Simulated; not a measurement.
## Electronic structure of Te₂Pt in real space

The calculation's input:

```
crystal:
  lattice:
    - [4.0475935928, 0.0, 0.0]
    - [-2.0237967964, 3.5053188755, 0.0]
    - [0.0, 0.0, 5.5283726435]
  atoms:
    - { symbol: Te, position: [0.3333333333, 0.6666666667, 0.246792164] }
    - { symbol: Te, position: [0.6716078742, 0.3333333333, 0.753207836] }
    - { symbol: Pt, position: [0.0, 0.0, 0.0] }
basis:
  ecutwfc: 500
  ecutrho_ratio: 4
kpoints:
  mp_grid: { grid: [10, 10, 6] }
hamiltonian:
  xc: r2scan
scf:
  occupations: { method: gaussian, width: 0.05 }
output:
  forces: true
  stress: true
  eigenvalues: true
  write_density: true
  write_potential: true
  elf: true
  volumetric_format: npy
```

Launched as:

```sh
dft run input.yaml --threads 4 --pin off --max-ram 7168MiB --backend cpu --events-out ev --progress --plain --runs-dir out
```

Below, planes, directions and counts refer to the standardised cell (a = 7.01 Å, b = 4.05 Å, c = 5.53 Å, α = 90.00°, β = 90.00°, γ = 90.00°).

Space group P1; started from the Te2Pt prototype; changed on purpose from its base cell (atom 2 (Te) moved 0.02 A along x).

The calculation used an electronic-structure code, DFT r2SCAN, scalar-relativistic, plane waves, PAW.

The density is the valence pseudo-density of a PAW calculation; it isn't the true density close to the nuclei.

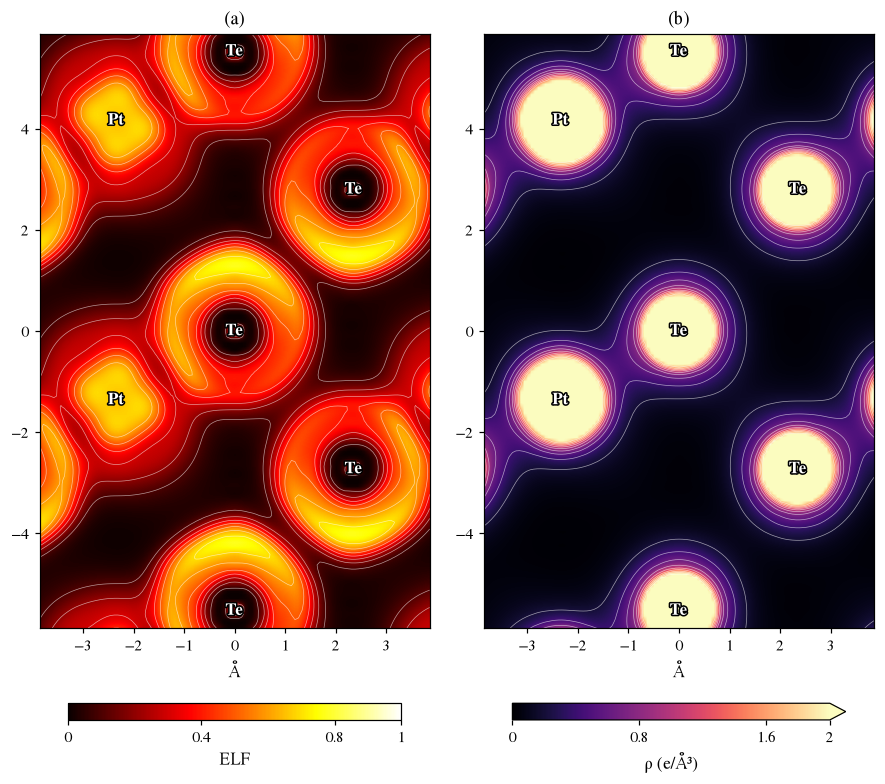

Figure 1. (a) electron localisation function; (b) valence charge density (pseudo) on the (010) plane of the standardised cell.

### What do the fields say about this system?

- Atoms in the plane: Te and Pt.
- Te–Pt (2.71 Å): the density is about 0.48 e/Å³ at the midpoint; the ELF is about 0.55 at the midpoint.
- Between the atoms the lowest density in this plane is 0.02 e/Å³.
- The features right at Pt lie inside the PAW spheres, where the map follows smoothed inner orbitals and isn't to be read closely.

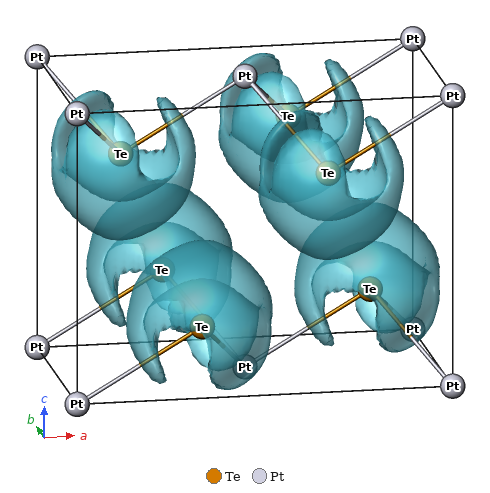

Figure 2. Isosurface of the ELF at 0.55 (cyan), seen at an oblique angle. Core shells and regions of very low density are left out. Sticks mark near contacts.

### Identify the bonds, lone pairs and shells in this picture.

The surface consists of four regions wrapped around Te (the valence shell of each), counted in one cell of 6 atoms. Any copies at cell faces, edges or corners count once. Profiles from the grid: Te–Pt (2.69 Å): the ELF is about 0.55 at the midpoint.

### Does the calculation give a band gap?

It has no gap at the Fermi level in this calculation; for some compounds with open d or f shells that is a failure of the functional, or of the magnetic order tried, and not a property.

Cost: the r2SCAN single point behind this (3 atoms in its input) took 12 s of wall time on 4 threads of AMD EPYC 9R45 (Zen 5), with a peak memory of 1.1 GiB. The host was shared with other jobs. The program was a development build.
